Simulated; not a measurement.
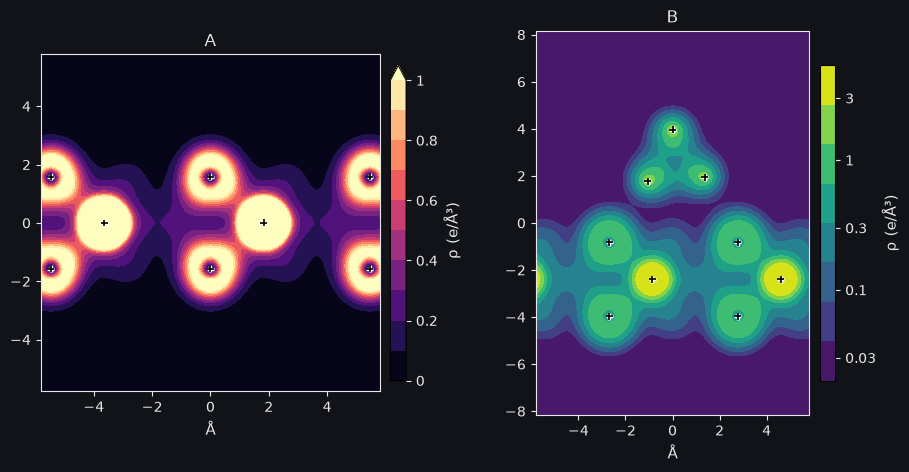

The valence electron density of 2 systems, each on a plane through atoms (crosses mark nuclei in the plane).

Computed with DFT PBE+D3(BJ), scalar-relativistic, plane waves, PAW.

System 1: WS2 (slab), the (110) plane of the calculation cell, a cut from vacuum to vacuum. 

```
CELL_PARAMETERS angstrom
6.31441 0.00000 0.00000
-3.15720 5.46844 0.00000
0.00000 0.00000 23.36087
ATOMIC_POSITIONS crystal
S 0.66667 0.33333 0.34245
S 0.66667 0.83333 0.34245
S 0.16667 0.33333 0.34245
S 0.16667 0.83333 0.34245
W 0.33329 0.16665 0.40998
W 0.33319 0.66663 0.40990
W 0.83341 0.16688 0.41004
W 0.83354 0.66672 0.40996
S 0.66651 0.33364 0.47752
S 0.66635 0.83303 0.47731
S 0.16702 0.33372 0.47751
S 0.16688 0.83330 0.47751
```

System 2: SiH4W4S8 (slab), the (110) plane of the calculation cell, a cut from vacuum to vacuum. 

```
CELL_PARAMETERS angstrom
6.31441 0.00000 0.00000
-3.15720 5.46844 0.00000
0.00000 0.00000 23.36087
ATOMIC_POSITIONS crystal
S 0.66667 0.33333 0.34245
S 0.66667 0.83333 0.34245
S 0.16667 0.33333 0.34245
S 0.16667 0.83333 0.34245
W 0.33329 0.16665 0.40998
W 0.33319 0.66663 0.40990
W 0.83341 0.16688 0.41004
W 0.83354 0.66672 0.40996
S 0.66651 0.33364 0.47752
S 0.66635 0.83303 0.47731
S 0.16702 0.33372 0.47751
S 0.16688 0.83330 0.47751
H 0.57302 0.75845 0.62206
Si 0.81976 0.98337 0.62201
H 0.89450 0.06900 0.68221
H 0.00177 0.92741 0.59566
H 0.81038 0.17956 0.58852
```

### Match each panel to its system.

Panel A is system 1, WS2: the plane holds S and W. W–S (2.41 Å): ρ at the midpoint is about 0.63 e/Å³. Panel B is system 2, SiH4W4S8: the plane holds S, W and H. W–S (2.41 Å): the density is about 0.63 e/Å³ at the midpoint.

Run times: of two timed runs behind this (PBE+D3(BJ) single point; inputs of 12 to 17 atoms), the shorter took 9.9 s of wall time and the longer 12 s, on 4 threads of Arm Neoverse V2. Launch command: `dft run input.yaml --threads 4 --pin off --max-ram 10240MiB --backend cpu --events-out ev --progress --plain --runs-dir out`. The hosts were shared, and the program was a development build.
